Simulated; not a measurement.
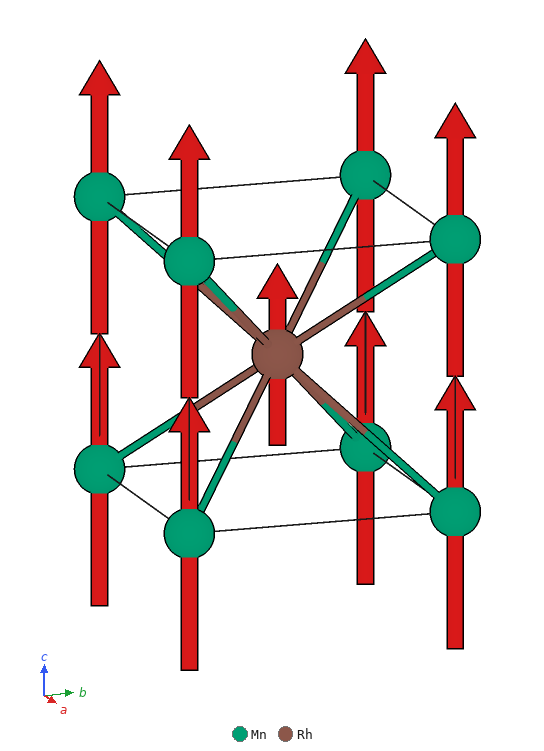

Drawn in the ball-and-stick manner and seen slightly off an axis. One simulation cell is framed, with atoms on its boundary repeated. Arrows are the site magnetic moments above 0.25 μB; longer means larger, and red and blue are up and down (without spin-orbit coupling the axis itself is arbitrary).

This is the state reached for MnRh. Run with an electronic-structure code, DFT PBEsol, scalar-relativistic, plane waves, PAW and these settings: E_cut = 420 eV, a 14×14×14 grid in reciprocal space, Gaussian smearing of 0.1 eV, collinear spins.

### Name the magnetic order and give the moments.

Ferromagnetic (within this cell). Site moments: 1 Mn +3.4 μB and 1 Rh +0.6 μB. The net spin moment of the whole cell is 4.0 μB.

Provenance: a structure listed in the Materials Project, with elements exchanged, so it need not be a known form of the compound. Cell shown after relaxation with DFT PBEsol, scalar-relativistic, plane waves, PAW.

Time and hardware: the PBEsol cell relaxation behind this (2 atoms in its input) needed 29 s (wall time) on one thread (processor not recorded). Launch command: `dft run input.yaml --threads 1 --pin off --max-ram 1331MiB --backend cpu --events-out ev --progress --plain --runs-dir out`. The program was a development build.
